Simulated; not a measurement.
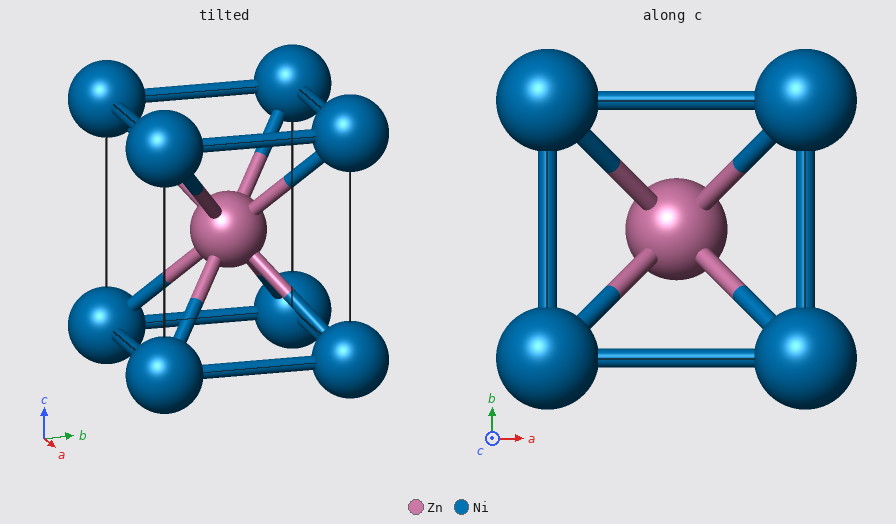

Figure: ball-and-stick view slightly off an axis and along the c axis. The lines enclose the conventional unit cell; boundary atoms appear with their images. Cell: a = 2.71 Å, b = 2.71 Å, c = 3.28 Å, α = 90.00°, β = 90.00°, γ = 90.00°.

The structure comes from a structure as deposited in the Crystallography Open Database. Earlier steps of the study may have refined or changed the cell and positions. It went into a calculation with the program.

Q: What can be read from this drawing?

A: Composition: ZnNi. The lattice is primitive tetragonal and the space group P4/mmm (No. 123). The prototype is CuAu (L1₀) type. Cell content: 1 Zn, 1 Ni, that is 1 formula unit. Around each Zn lie eight Ni and four Zn in a distorted cuboctahedral arrangement (about 2.5 Å to Ni, 2.7 Å to Zn). Each Ni atom is coordinated by eight Zn and four Ni in a distorted cuboctahedral arrangement (about 2.5 Å to Zn, 2.7 Å to Ni). The bonds build a three-dimensional framework.

The calculation used DFT PBEsol, scalar-relativistic, plane waves, PAW, with wavefunction cutoff 420 eV, the zone sampled with 16×16×14 points, Gaussian smearing of 0.1 eV, no spin polarisation (a spin-restricted run, not always the ground state).

Q: Classify it as metallic or gapped, with the value.

A: No gap: in this calculation bands cross the Fermi level.

Q: What charge does Bader's analysis assign to each element?

A: Zn +0.21 e; Ni -0.21 e.

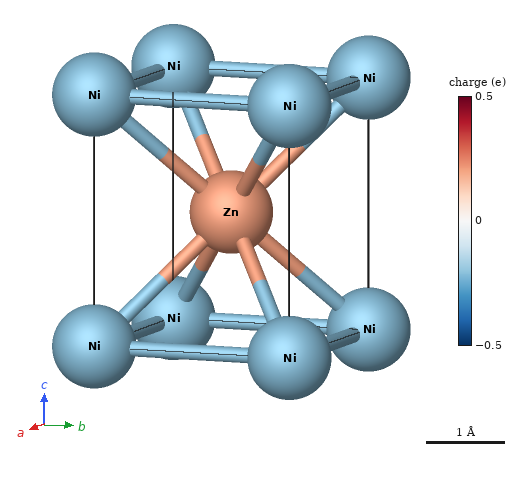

The atoms coloured by those charges. The run's cell of 2 atoms is drawn.

Q: Can this geometry be taken as optimised?

A: No. All forces vanish to within 0.01 eV/Å. The pressure is -7.9 GPa, so the cell would contract.

The PBEsol single point behind this (2 atoms in its input) took 38 s on one thread (processor not recorded). The program was a development build.
